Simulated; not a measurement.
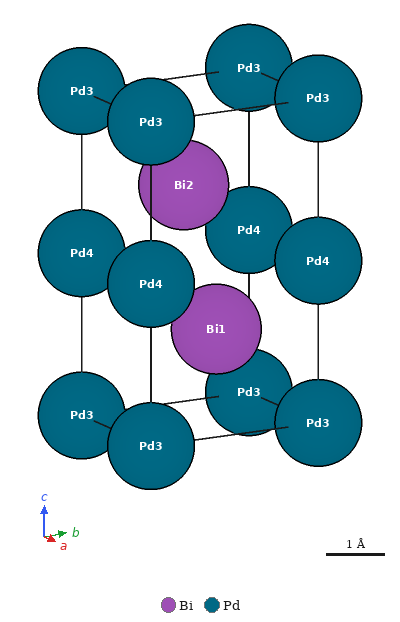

Fig. 1: The structure as given in the input (spheres-only view of the cell of the calculation, seen slightly off an axis; atoms are numbered from 1 in the order of the input). An atom can appear more than once, as a periodic image.

# Band-structure calculation, with input and output: BiPd (part 1 of 2)

BiPd (4 atoms in the cell), computed with DFT, PBEsol, PAW with the program's default frozen-core files, scalar-relativistic, no spin polarisation.

The structure derives from an entry of the Crystallography Open Database. It belongs to a series of runs on one base structure; here: PAW files in place of LAPW. Figures and captions count atoms from 1; the log counts them from 0 in places.

Input file
```yaml
crystal:
  lattice:
    - [4.2300011007, 0.0, 0.0]
    - [-2.1150005504, 3.6632884113, 0.0]
    - [0.0, 0.0, 5.69]
  atoms:
    - { symbol: Bi, position: [0.3333333333, 0.6666666667, 0.25] }
    - { symbol: Bi, position: [0.6666666667, 0.3333333333, 0.75] }
    - { symbol: Pd, position: [0.0, 0.0, 0.0] }
    - { symbol: Pd, position: [0.0, 0.0, 0.5] }
kpoints:
  mp_grid: { grid: [9, 9, 6] }
  band_path:
    path:
      - [0.0, 0.0, 0.0]
      - [0.5, 0.0, 0.0]
      - [0.3333333333, 0.3333333333, 0.0]
      - [0.0, 0.0, 0.0]
      - [0.0, 0.0, 0.5]
      - [0.5, 0.0, 0.5]
      - [0.3333333333, 0.3333333333, 0.5]
      - [0.0, 0.0, 0.5]
      - [0.5, 0.0, 0.5]
    npoints: 14
scf:
  occupations: { method: fermi_dirac, width: 0.03 }
hamiltonian:
  xc: pbesol
  pseudopotentials: { kind: paw }
output:
  forces: true
  stress: true
  eigenvalues: true
  efg: { contact_densities: true }
  populations: true
  bader: true
  dos: { projected: true, de: 0.2, e_range: [-14, 8] }
  write_density: true
  write_potential: true
  elf: true
  volumetric_format: npy
```

Command:
```bash
dft run input.yaml --threads 1 --pin off --max-ram 4096MiB --backend cpu --events-out ev --progress --plain --runs-dir out
```

Log
```
Pd, Bi: output.efg is read without spin–orbit coupling, which moves field gradients at and beside such atoms by some per cent and up to a factor of two; PAW files take it under magnetization.noncollinear and magnetization.spin_orbit
Engine: dft, aarch64-unknown-linux-gnu
Pseudopotentials: kind: paw
Pseudopotential: Bi, paw, valence charge 15, recommended cutoff 420 eV (normal), Bi.paw
Pseudopotential: Pd, paw, valence charge 18, recommended cutoff 420 eV (normal), Pd.paw
Functional definition: PBEsol
  exchange = pbesol_x
  correlation = pbesol_c
Crystal: 4 atoms, lattice volume = 88.171 Å³
Basis set: ecut = 420 eV, 1705 PW (Γ), exchange–correlation on 60×60×80 points (8 copies of the dense FFT grid, shifted against one another)
Bands: 40, of which v1, the nominal top of the filled ones, is band 33 counted from 1 (32 counted from 0)
Symmetry: 24 space group operations
Space group: P63/mmc (ITA 194), of the structure as read, at distance tolerance 4.5e-5 Å
k-points: 48 of 486
Non-local potential: Bi, projectors of the file, l = 0: 2, l = 1: 2, l = 2: 2, l = 3: 2
Non-local potential: Pd, projectors of the file, l = 0: 2, l = 1: 2, l = 2: 2, l = 3: 1
PAW form: soft (Blöchl's): semilocal exchange-correlation on the pseudo side does not see the compensation charge
PAW frozen core: Bi, regenerated for the run's functional, and the local potential with it (the file was generated under x = pbe(κ = 0.804, μ = 0.2195149727645171), c = pbe(β = 0.06672455060314922))
PAW frozen core: Pd, regenerated for the run's functional, and the local potential with it (the file was generated under x = pbe(κ = 0.804, μ = 0.2195149727645171), c = pbe(β = 0.06672455060314922))
PAW one-centre angular grid: Bi, 590 points (default); XC on 64 Gauss nodes
PAW one-centre angular grid: Pd, 590 points (default); XC on 64 Gauss nodes
Initial density: superposition of atomic densities (neutral atoms: chi_scale 0, normalization atom), corrected by the library's trained network
Initial wavefunctions: pseudopotential atomic-orbital guess
Functional: x = pbesol(κ = 0.804, μ = 0.12345679012345678), c = pbesol(β = 0.046)
SCF iter   1: F=—  HF=-38298.600026 eV  |F-HF|=—  |Δ(HF+E_count)|=         —  Δρ=7.49e-3  dr2=5.47e-2  ethr=1.77e-3  ⟨swp⟩=6.7  Hψ=7752  notcnv=0  defer=3
preconditioner: auto → LDOS  [metal: Δε(μ)=0.018 eV  Ē_g=15.827 eV  σ=0.030 eV  W_gap=0.15  n_scr=22 (ndim 8)  ℏωp=28.0 eV  f_vac=0.015  D(μ)=3.37/eV (n_scr^D=22)  β→1.0]
SCF iter   2: F=—  HF=-38298.594713 eV  |F-HF|=—  |Δ(HF+E_count)|=   5.31e-3  Δρ=4.69e-3  dr2=1.43e-2  ethr=8.30e-5  ⟨swp⟩=2.3  Hψ=4016  notcnv=0  defer=92
SCF iter   3: F=—  HF=-38298.590575 eV  |F-HF|=—  |Δ(HF+E_count)|=   4.14e-3  Δρ=9.06e-4  dr2=9.48e-4  ethr=2.16e-5  ⟨swp⟩=2.0  Hψ=3560  notcnv=0  defer=92
SCF iter   4: F=—  HF=-38298.590421 eV  |F-HF|=—  |Δ(HF+E_count)|=   1.54e-4  Δρ=1.36e-4  dr2=2.64e-5  ethr=1.44e-6  ⟨swp⟩=2.0  Hψ=2193  notcnv=0  defer=92
SCF iter   5: F=—  HF=-38298.590413 eV  |F-HF|=—  |Δ(HF+E_count)|=   7.43e-6  Δρ=2.64e-5  dr2=3.36e-7  ethr=4.00e-8  ⟨swp⟩=2.0  Hψ=2424  notcnv=0  defer=92
SCF iter   6: F=-38298.590413 eV  HF=-38298.590413 eV  |F-HF|=3.89e-9  |Δ(HF+E_count)|=   3.56e-8  Δρ=4.63e-6  dr2=7.95e-9  ethr=1.52e-10  ⟨swp⟩=14.0  Hψ=15389  notcnv=0
SCF 1 converged in 6 iterations: F = -38298.590413 eV  dr2 = 7.95e-9
  greatest PAW one-centre occupation: 0.999 electrons in one spin orbital (limit 2), on the Pd atom at site 2 (counted from 0), in its partial waves of l = 0
```

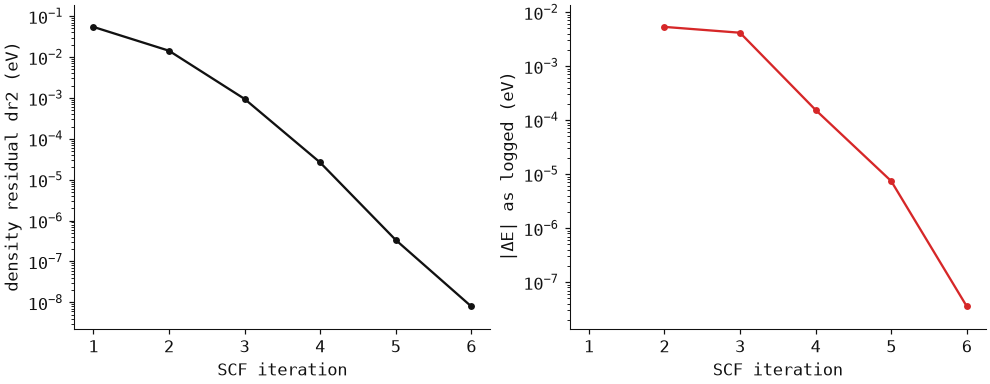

Fig. 2: Convergence of the self-consistent field: density residual dr2 and size of the energy change against the SCF iteration. The residual falls at every step.

```
NSCF: frozen V_eff on 113 k-points
SCF converged after 6 iterations
Free energy (F): -38298.590413 eV
Harris-Foulkes:  -38298.590413 eV  (|F-HF|=3.89e-9)
Internal energy: -38298.581179 eV  (E = F + TS)
E sigma→0 (E₀):  -38298.585796 eV
Entropy (-TS):   -0.009234 eV (-2.309 meV/atom)
Fermi energy:    14.934976 eV
--- Per-component energies (eV) ---
  E_band       = -534.466191
  E_kinetic    = 1638.730048
  E_local      = -7431.296942  (includes V_loc(G=0)·N_el)
  E_nonlocal   = 1564.916711
  E_hartree    = 2822.654680
  E_xc         = -636.510240
  E_vxc        = -711.756119  (∫ρ·V_xc dr)
  E_paw        = -28393.251242  (= ΣΔE_a)
  E_vpaw       = -1240.368517  (= ΣTr[D̂ρ^β])
  E_aug_tail   = -0.000492  (compensation charges beyond the density's cutoff)
  E_ewald      = -7864.608256
  E_core_change = 0.784553  (= ΣΔE_core)
  E_smearing   = -0.009234  (= −TS)
  E_closure    = 0.000000  (closes the sum)
  Σ components = -38298.590413   (vs F -38298.590413, Δ=0.00e0)
--- Forces (eV/Å), atoms counted from 1 ---
  atom   1  Bi     0.00000000     0.00000000     0.00000000
  atom   2  Bi    -0.00000000    -0.00000000     0.00000000
  atom   3  Pd     0.00000000     0.00000000     0.00000000
  atom   4  Pd     0.00000000     0.00000000     0.00000000
  max |Σ_I F_I| component: 1.85e-17 eV/Å
--- Stress (GPa, compression-positive) ---
        0.473245       0.000000       0.000000
        0.000000       0.473245       0.000000
        0.000000       0.000000      -0.359400
  P = ⅓ Tr σ = 0.1957 GPa (1.957 kbar)
--- PAW observables at the nuclei: V_zz in 10²¹ V/m², potentials from the cell's mean, atoms counted from 1 ---
  atom   1  Bi V_zz =    +7.623853   η = 0.0000   by run symmetry: allowed
            electrostatic potential = -17835.763336 V   contact ρ = 17883759.348001 e/Å³
  atom   2  Bi V_zz =    +7.623853   η = 0.0000   by run symmetry: allowed
            electrostatic potential = -17835.763336 V   contact ρ = 17883759.348001 e/Å³
  atom   3  Pd V_zz =    -5.273047   η = 0.0000   by run symmetry: allowed
            electrostatic potential = -7252.192647 V   contact ρ = 864342.170912 e/Å³
  atom   4  Pd V_zz =    -5.273047   η = 0.0000   by run symmetry: allowed
            electrostatic potential = -7252.192647 V   contact ρ = 864342.170912 e/Å³
--- Band table (eV; the first three rows and the last of 48) ---
  k-point 0: bands = ["-69.5114", "-69.4996", "-35.3457", "-35.3029", "-35.3029", "-35.2879", "-35.2879", "-35.1887", "-7.8789", "-7.8789", "-7.8368", "-7.8368", "-7.8337", "-7.8279", "-7.8279", "-7.8189", "-7.7970", "-7.7970", "2.0761", "4.7400", "9.3089", "10.2184", "10.2184", "10.6462", "11.5014", "11.5014", "12.0372", "12.0372", "12.8793", "12.8793", "14.9724", "15.8280", "15.8280", "17.8546", "18.0107", "18.1154", "18.1154", "18.6050", "21.2222", "21.2222"]
  k-point 1: bands = ["-69.5107", "-69.5004", "-35.3352", "-35.3019", "-35.3019", "-35.2889", "-35.2889", "-35.1993", "-7.8757", "-7.8757", "-7.8391", "-7.8391", "-7.8326", "-7.8263", "-7.8263", "-7.8197", "-7.7997", "-7.7997", "2.1928", "4.4269", "9.7432", "10.3143", "10.3143", "10.7764", "11.5674", "11.5674", "11.8902", "11.8902", "12.7058", "12.7058", "14.6388", "16.1079", "16.1079", "16.7065", "18.0429", "18.0429", "18.2239", "19.6628", "21.2210", "21.2210"]
  k-point 2: bands = ["-69.5085", "-69.5025", "-35.3067", "-35.2992", "-35.2992", "-35.2917", "-35.2917", "-35.2282", "-7.8672", "-7.8672", "-7.8459", "-7.8459", "-7.8295", "-7.8221", "-7.8216", "-7.8216", "-7.8064", "-7.8064", "2.5358", "3.7605", "10.5914", "10.5914", "10.6699", "11.0982", "11.4965", "11.4965", "11.7548", "11.7548", "12.3683", "12.3683", "14.0637", "15.1834", "16.7211", "16.7211", "17.8002", "17.8002", "19.0809", "20.4445", "21.2881", "21.2881"]
  k-point 47: bands = ["-69.5055", "-69.5055", "-35.2967", "-35.2967", "-35.2962", "-35.2962", "-35.2673", "-35.2673", "-7.8597", "-7.8597", "-7.8432", "-7.8432", "-7.8204", "-7.8204", "-7.8183", "-7.8183", "-7.7937", "-7.7937", "3.9946", "3.9946", "10.0223", "10.0223", "10.8377", "10.8377", "11.2384", "11.2384", "12.0864", "12.0864", "12.1096", "12.1096", "12.8103", "12.8103", "13.3654", "13.3654", "18.9854", "18.9854", "21.1330", "21.1330", "22.0995", "22.0995"]
--- Löwdin populations: 4 sites ---
  site symbol       q [e]
     0     Bi     15.4290
     1     Bi     15.4290
     2     Pd     17.3639
     3     Pd     17.3639
  spilling = 0.006276 (of n_electrons = 66.000000)
--- Bader charges: 4 sites ---
  site symbol  charge [e]  shift [e]
     0     Bi      0.4778     0.0000
     1     Bi      0.4778     0.0000
     2     Pd     -0.4778     0.0000
     3     Pd     -0.4778     0.0000
  estimated error of the sums over rays = 5.6e-4 e
```

File bader_charges.tsv
```
# site	symbol	x_ang	y_ang	z_ang	partial_charge_e	electrons	volume_ang3	relative_density_drop	shared_charge_e	partial_wave_shift_e
# quadrature_error_electrons = 5.6e-4
0	Bi	0.0000	2.4422	1.4225	0.47778	82.52222	24.45	-	0.47778	0.00001
1	Bi	2.1150	1.2211	4.2675	0.47780	82.52220	24.45	-	0.47780	0.00001
2	Pd	0.0000	0.0000	0.0000	-0.47781	46.47781	19.64	-	-0.47781	0.00001
3	Pd	0.0000	0.0000	2.8450	-0.47777	46.47777	19.64	-	-0.47777	0.00001
```

File dos.tsv
```
# E-E_F[eV]	g_bin_mean(E)[states/eV]	N(E)
# format = dft-dos/2
# fermi_ev = 14.934976
# fermi_mp_grid = 9 9 6
# fermi_mp_shift = 0 0 0
# tetrahedron_fermi_ev = 14.897994
# g_bin_mean(E): the states in a bin one row spacing wide, centred on E, divided by that spacing. States that the method places at a single energy (under output.dos.method: tetrahedron, those of a tetrahedron whose four corners have one energy) are counted whole in the row whose bin holds that energy (on the edge of two bins, in the lower row). The sum of g_bin_mean over a run of rows, times the row spacing, is the number of states from half a spacing under the first of them to half a spacing over the last (a plain sum, not the trapezoid rule).
-14.000000	0.000000e0	3.600000e1
-13.800000	0.000000e0	3.600000e1
-13.600000	0.000000e0	3.600000e1
-13.400000	0.000000e0	3.600000e1
-13.200000	0.000000e0	3.600000e1
-13.000000	0.000000e0	3.600000e1
-12.800000	9.205236e-2	3.600103e1
-12.600000	3.501426e-1	3.604915e1
-12.400000	5.370632e-1	3.613829e1
-12.200000	6.952096e-1	3.626107e1
-12.000000	8.837408e-1	3.641779e1
-11.800000	1.113904e0	3.661716e1
-11.600000	1.429622e0	3.686652e1
-11.400000	2.069640e0	3.720251e1
-11.200000	3.141152e0	3.772258e1
-11.000000	4.505378e0	3.842112e1
-10.800000	3.166349e0	3.937160e1
-10.600000	1.405224e0	3.975592e1
-10.400000	5.641644e-1	3.995439e1
-10.200000	4.635688e-2	4.000000e1
-10.000000	0.000000e0	4.000000e1
-9.800000	0.000000e0	4.000000e1
-9.600000	0.000000e0	4.000000e1
-9.400000	0.000000e0	4.000000e1
-9.200000	0.000000e0	4.000000e1
-9.000000	0.000000e0	4.000000e1
-8.800000	0.000000e0	4.000000e1
-8.600000	0.000000e0	4.000000e1
-8.400000	0.000000e0	4.000000e1
-8.200000	0.000000e0	4.000000e1
-8.000000	0.000000e0	4.000000e1
-7.800000	0.000000e0	4.000000e1
```

Cost: the run behind this (4 atoms in its input) took 37 s on one thread of Arm Neoverse V2, with a peak memory of 0.51 GiB. The host was shared with other jobs. The program was a development build.
